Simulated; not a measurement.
Geometry relaxation of ZrS2

ZrS2 (P-3m1, 3 atoms in the cell), computed with DFT PBE+D3(BJ), scalar-relativistic, plane waves, PAW, no spin polarisation.

The structure derives from a Materials Project entry. Figures and captions count atoms from 1; the log counts them from 0 in places.

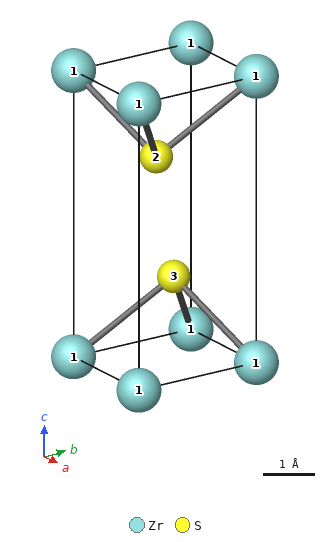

The input geometry (ball-and-stick view of the cell of the calculation, seen slightly off an axis; atoms are numbered from 1 in the order of the input).

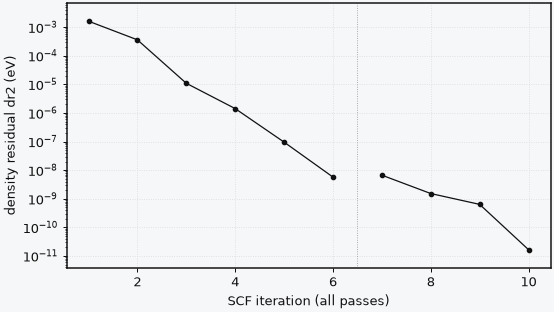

Convergence of the self-consistent field: density residual dr2 against the SCF iteration. The dotted lines part the SCF passes of the relaxation: geometry steps, rejected trials and re-solves on a re-selected basis. The passes take 6 and 4 iterations.

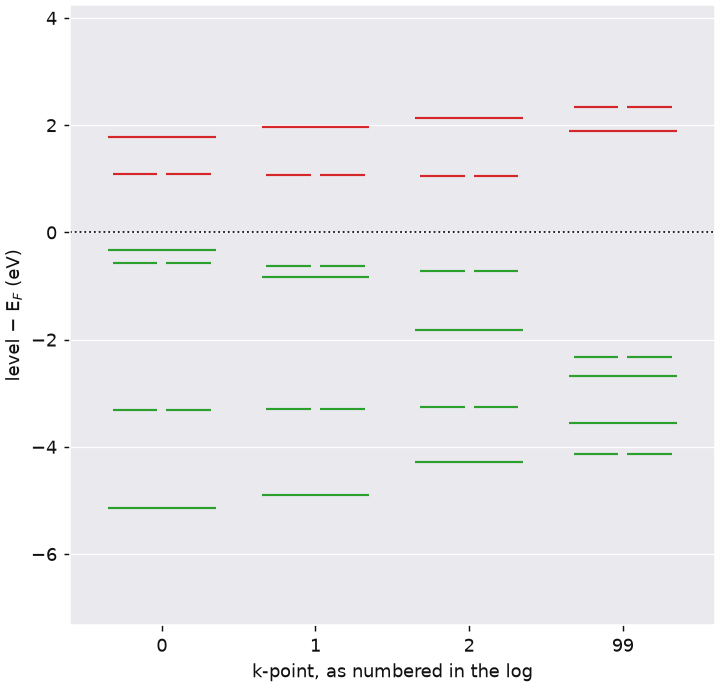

Kohn–Sham levels near the Fermi level (dotted) at the few k-points that the log prints; levels within 0.02 eV of each other stand side by side. Among these points the highest filled and lowest empty levels are 1.37 eV apart; the gap on the full mesh, 0.66 eV, has an edge at a point that isn't printed.

The input and output of the run follow.

The input:
```yaml
crystal:
  lattice:
    - [3.6346710743, 0.0, 0.0]
    - [-1.8173355371, 3.1477174847, 0.0]
    - [0.0, 0.0, 5.7209341488]
  atoms:
    - { symbol: Zr, position: [0.0, 0.0, 0.0] }
    - { symbol: S, position: [0.6666666667, 0.3333333333, 0.7446994447] }
    - { symbol: S, position: [0.3333333333, 0.6666666667, 0.2553005553] }
basis:
  ecutwfc: 420
kpoints:
  mp_grid: { grid: [12, 12, 6] }
hamiltonian:
  xc: pbe
  dispersion: d3bj
scf:
  occupations: { method: gaussian, width: 0.02 }
output:
  forces: true
  stress: true
  eigenvalues: true
relax:
  adjacent_minimum: "off"
  f_tol: 0.005
  max_steps: 80
  cell: { stress_tol: 0.05 }
```

Command:
```bash
dft run input.yaml --threads 2 --pin off --max-ram 5120MiB --backend cpu --events-out ev --progress --plain --runs-dir out
```

What the program printed:
```
Engine: dft, x86_64-unknown-linux-gnu
Pseudopotentials: kind: paw
Pseudopotential: Zr, paw, valence charge 12, recommended cutoff 420 eV (normal), Zr.paw
Pseudopotential: S, paw, valence charge 6, recommended cutoff 420 eV (normal), S.paw
Functional definition: PBE
  parameter kappa = 0.804
  parameter beta = 0.06672455060314922
  exchange = pbe_x(kappa = kappa, mu = beta*pi^2/3)
  correlation = pbe_c(beta = beta)
Crystal: 3 atoms, lattice volume = 65.453 Å³
Basis set: ecut = 420 eV, 1255 PW (Γ), exchange–correlation on 50×50×80 points (8 copies of the dense FFT grid, shifted against one another)
Bands: 16, of which v1, the nominal top of the filled ones, is band 12 counted from 1 (11 counted from 0)
Symmetry: 12 space group operations
Space group: P-3m1 (ITA 164), of the structure as read, at distance tolerance 4.0e-5 Å
k-points: 100 of 864
Non-local potential: Zr, projectors of the file, l = 0: 3, l = 1: 2, l = 2: 2, l = 3: 2
Non-local potential: S, projectors of the file, l = 0: 2, l = 1: 2, l = 2: 2
PAW form: soft (Blöchl's): semilocal exchange-correlation on the pseudo side does not see the compensation charge
PAW one-centre angular grid: Zr, 590 points (default); XC on 64 Gauss nodes
PAW one-centre angular grid: S, 110 points (default); XC on 64 Gauss nodes
Initial density: superposition of atomic densities (neutral atoms: chi_scale 0, normalization atom), corrected by the library's trained network
Initial wavefunctions: pseudopotential atomic-orbital guess
Functional: x = pbe(κ = 0.804, μ = 0.2195149727645171), c = pbe(β = 0.06672455060314922)
SCF iter   1: F=—  HF=-5993.669875 eV  |F-HF|=—  |Δ(HF+E_count)|=         —  Δρ=1.38e-3  dr2=1.62e-3  ethr=1.77e-3  ⟨swp⟩=6.1  Hψ=8936  notcnv=0
preconditioner: auto → Resta (q_TF=auto, 2.308 Å⁻¹)  ε∞=6.4  [insulator: Δε(μ)=0.660 eV  Ē_g=7.873 eV  σ=0.020 eV  W_gap=1.00  n_scr=22 (ndim 8)  ℏωp=18.4 eV  f_vac=0.008  D(μ)=0.00/eV (n_scr^D=0)  ε∞_Penn≈6.4]
SCF iter   2: F=—  HF=-5993.669009 eV  |F-HF|=—  |Δ(HF+E_count)|=   8.65e-4  Δρ=7.23e-4  dr2=3.61e-4  ethr=6.77e-6  ⟨swp⟩=2.2  Hψ=3436  notcnv=0
SCF iter   3: F=—  HF=-5993.669187 eV  |F-HF|=—  |Δ(HF+E_count)|=   1.77e-4  Δρ=1.40e-4  dr2=1.09e-5  ethr=1.51e-6  ⟨swp⟩=2.0  Hψ=2202  notcnv=0
SCF iter   4: F=—  HF=-5993.669223 eV  |F-HF|=—  |Δ(HF+E_count)|=   3.68e-5  Δρ=3.55e-5  dr2=1.42e-6  ethr=4.54e-8  ⟨swp⟩=2.0  Hψ=2440  notcnv=0
iter 5 did not close the SCF: its close was put off for the readings that it lacked (scf_convergence_deferred on its scf_iter line)
SCF iter   5: F=-5993.669224 eV  HF=-5993.669224 eV  |F-HF|=9.31e-8  |Δ(HF+E_count)|=   6.11e-7  Δρ=9.84e-6  dr2=9.55e-8  ethr=5.93e-9  ⟨swp⟩=2.0  Hψ=2197  notcnv=0
SCF iter   6: F=-5993.669224 eV  HF=-5993.669224 eV  |F-HF|=7.08e-9  |Δ(HF+E_count)|=   1.10e-7  Δρ=2.42e-6  dr2=5.72e-9  ethr=3.98e-10  ⟨swp⟩=2.6  Hψ=5658  notcnv=0
SCF 1 converged in 6 iterations: F = -5993.669224 eV  dr2 = 5.72e-9
  greatest PAW one-centre occupation: 0.995 electrons in one spin orbital (limit 2), on the Zr atom at site 0 (counted from 0), in its partial waves of l = 0
relax step   1: F+E_penalty+E_count = -5993.66922411 eV  Δ(F+E_penalty+E_count) = +0.000e0 eV  max|allowed force component| = 2.383e-4 eV/Å  Δτ_max = 0.0000 Å  P = -0.003 GPa  Ω = 65.453 Å³  (6 SCF iters, dr2 threshold 1.00e-7 eV, accepted)
Initial density: handed on by an earlier stage of this run
Initial wavefunctions: pseudopotential atomic-orbital guess (no wavefunctions were taken with the density)
iter 1 solved again at ethr=1.70e-7 eV; its pass at ethr=3.10e-3 eV (dr2=4.09e-5 eV) is discarded
SCF iter   1: F=—  HF=-5993.669196 eV  |F-HF|=—  |Δ(HF+E_count)|=         —  Δρ=2.54e-6  dr2=6.67e-9  ethr=1.70e-7  ⟨swp⟩=3.1  Hψ=12840  notcnv=0
eigensolver tolerance schedule: the retry pair's looser diagonalisation over-reported the residual by 6127.25 of it (diagonalisation noise at 0.51 of the residual, at the tolerance the schedule requests for it); recorded, not acted on — ethr = c·dr2/N_el stays at c = 1.0e-1
preconditioner: auto → Resta (q_TF=auto, 2.308 Å⁻¹)  ε∞=6.4  [insulator: Δε(μ)=0.660 eV  Ē_g=7.875 eV  σ=0.020 eV  W_gap=1.00  n_scr=22 (ndim 8)  ℏωp=18.4 eV  f_vac=0.008  D(μ)=0.00/eV (n_scr^D=0)  ε∞_Penn≈6.4]
SCF iter   2: F=—  HF=-5993.669224 eV  |F-HF|=—  |Δ(HF+E_count)|=   2.83e-5  Δρ=1.44e-6  dr2=1.52e-9  ethr=2.78e-11  ⟨swp⟩=3.1  Hψ=3571  notcnv=0
SCF iter   3: F=—  HF=-5993.669224 eV  |F-HF|=—  |Δ(HF+E_count)|=   3.48e-9  Δρ=8.39e-7  dr2=6.35e-10  ethr=6.34e-12  ⟨swp⟩=2.0  Hψ=2041  notcnv=0
SCF iter   4: F=-5993.669224 eV  HF=-5993.669224 eV  |F-HF|=1.46e-11  |Δ(HF+E_count)|=   2.25e-9  Δρ=1.59e-7  dr2=1.65e-11  ethr=1.00e-12  ⟨swp⟩=5.0  Hψ=8349  notcnv=0
SCF 2 converged in 4 iterations: F = -5993.669224 eV  dr2 = 1.65e-11
relax step   2: F+E_penalty+E_count = -5993.66922412 eV  Δ(F+E_penalty+E_count) = -3.504e-9 eV  max|allowed force component| = 2.340e-4 eV/Å  Δτ_max = 0.0000 Å  P = -0.004 GPa  Ω = 65.453 Å³  stress off target by 6.25e-3 GPa  SCF on the basis re-selected at this cell (its energy is not comparable with the rows above)  (4 SCF iters)
basis re-selected at this cell: Δ(F+E_penalty+E_count) = -3.504e-9 eV, ΔP = -0.000 GPa vs the last step (what re-selecting the basis moved, of the pressure what is left beyond the Pulay correction that the steps carried, after the strain that the cell walked since its last selection, with what the two solves' SCF thresholds leave and, on support functions, any second-order correction that the steps lacked; it is no measure of the basis error at this ecutwfc). This SCF's stress stands 6.25e-3 GPa from its target on what of the cell is left free (relax.cell.stress_tol is 5.00e-2 GPa) and its largest allowed force component is 2.34e-4 eV/Å (relax.f_tol is 5.00e-3 eV/Å): within both
SCF converged after 4 iterations
Free energy (F): -5993.669224 eV
Harris-Foulkes:  -5993.669224 eV  (|F-HF|=1.46e-11)
Internal energy: -5993.669224 eV  (E = F + TS)
E sigma→0 (E₀):  -5993.669224 eV
Fermi energy:    8.125244 eV
--- Per-component energies (eV) ---
  E_band       = -152.339892
  E_kinetic    = 547.686525
  E_local      = -1223.994645  (includes V_loc(G=0)·N_el)
  E_nonlocal   = 134.712022
  E_hartree    = 423.022445
  E_xc         = -357.272137
  E_vxc        = -367.528251  (∫ρ·V_xc dr)
  E_paw        = -4153.884279  (= ΣΔE_a)
  E_vpaw       = -89.260382  (= ΣTr[D̂ρ^β])
  E_aug_tail   = 0.000027  (compensation charges beyond the density's cutoff)
  E_ewald      = -1362.848913
  E_disp       = -1.090267  (pairwise vdW)
  E_smearing   = -0.000000  (= −TS)
  E_closure    = 0.000000  (closes the sum)
  Σ components = -5993.669224   (vs F -5993.669224, Δ=0.00e0)
--- Forces (eV/Å), atoms counted from 1 ---
  atom   1  Zr    -0.00000000     0.00000000     0.00000000
  atom   2  S     -0.00000000     0.00000000    -0.00023400
  atom   3  S      0.00000000    -0.00000000     0.00023400
  max |Σ_I F_I| component: 1.31e-31 eV/Å
--- Stress (GPa, compression-positive) ---
       -0.002155      -0.000000      -0.000000
        0.000000      -0.002155      -0.000000
       -0.000000       0.000000      -0.006249
  P = ⅓ Tr σ = -0.0035 GPa (-0.035 kbar)
--- Band table (eV; the first three rows and the last of 100) ---
  k-point 0: bands = ["-41.3106", "-19.3881", "-19.2250", "-19.2250", "-5.2271", "-3.5983", "2.9905", "4.8206", "4.8206", "7.5540", "7.5540", "7.7957", "9.2074", "9.2074", "9.9105", "12.4263"]
  k-point 1: bands = ["-41.3106", "-19.3884", "-19.2250", "-19.2250", "-5.1580", "-3.7154", "3.2258", "4.8352", "4.8352", "7.2862", "7.5013", "7.5013", "9.1947", "9.1947", "10.0863", "12.5510"]
  k-point 2: bands = ["-41.3106", "-19.3889", "-19.2250", "-19.2250", "-4.9793", "-3.9851", "3.8356", "4.8654", "4.8654", "6.3020", "7.3990", "7.3990", "9.1687", "9.1687", "10.2665", "12.8162"]
  k-point 99: bands = ["-41.2863", "-19.4227", "-19.4227", "-19.3157", "-3.8389", "-3.8389", "3.9906", "3.9906", "4.5712", "5.4463", "5.8040", "5.8040", "10.0232", "10.4592", "10.4592", "13.3690"]
--- Relaxed structure (1 steps of the walk, 1 accepted, 1 SCFs on fresh bases) ---
  F+E_penalty+E_count = -5993.66922412 eV   max|allowed force component| = 2.340e-4 eV/Å   (the final SCF, on the basis selected at the relaxed cell)
  cell:  # Å, volume = 65.4527 Å³
    - [3.6346710742744364, -2.886754291789399e-11, 0.0]
    - [-1.8173355371122182, 3.1477174847365723, 0.0]
    - [0.0, 0.0, 5.7209341488]
  atoms:
    - { symbol: Zr, position: [0.0, 0.0, 0.0] }
    - { symbol: S, position: [0.6666666666666666, 0.33333333333333337, 0.7446994447000002] }
    - { symbol: S, position: [0.33333333333333337, 0.6666666666666667, 0.2553005553] }
```

Trajectory as extended XYZ (Å, eV, eV/Å), 2 frames, from step=1 to step=2:
```
3
Lattice="3.6347 0.0000 0.0000 -1.8173 3.1477 0.0000 0.0000 0.0000 5.7209" Properties=species:S:1:pos:R:3:forces:R:3 step=1 energy=-5993.66922 pressure_GPa=-0.00
Zr    0.0000    0.0000    0.0000    0.0000   0.0000   0.0000
S     1.8173    1.0492    4.2604    0.0000   0.0000  -0.0002
S     0.0000    2.0985    1.4606    0.0000   0.0000   0.0002
3
Lattice="3.6347 0.0000 0.0000 -1.8173 3.1477 0.0000 0.0000 0.0000 5.7209" Properties=species:S:1:pos:R:3:forces:R:3 step=2 energy=-5993.66922 pressure_GPa=-0.00
Zr    0.0000    0.0000    0.0000    0.0000   0.0000   0.0000
S     1.8173    1.0492    4.2604    0.0000   0.0000  -0.0002
S     0.0000    2.0985    1.4606    0.0000   0.0000   0.0002
```

Results in brief:

- outcome: converged
- space group (tolerance 0.01 Å): P-3m1 (164)
- electrons treated: 24
- free energy: −5993.6692 eV
- Fermi energy: 8.125 eV
- gap on the k-point mesh: 0.66 eV
- pressure: 0.00 GPa
- final volume: 65.45 Å³
- largest force (length of the vector) at the end: under 0.001 eV/Å
- final cell: a = 3.635 Å, b = 3.635 Å, c = 5.721 Å, α = 90.00°, β = 90.00°, γ = 120.00°
- hardware: 2 threads of AMD EPYC (Zen 3), 192 GiB of memory available, shared host
- wall time: 7.2 s (CPU time 14 s)
- peak memory: 0.46 GiB
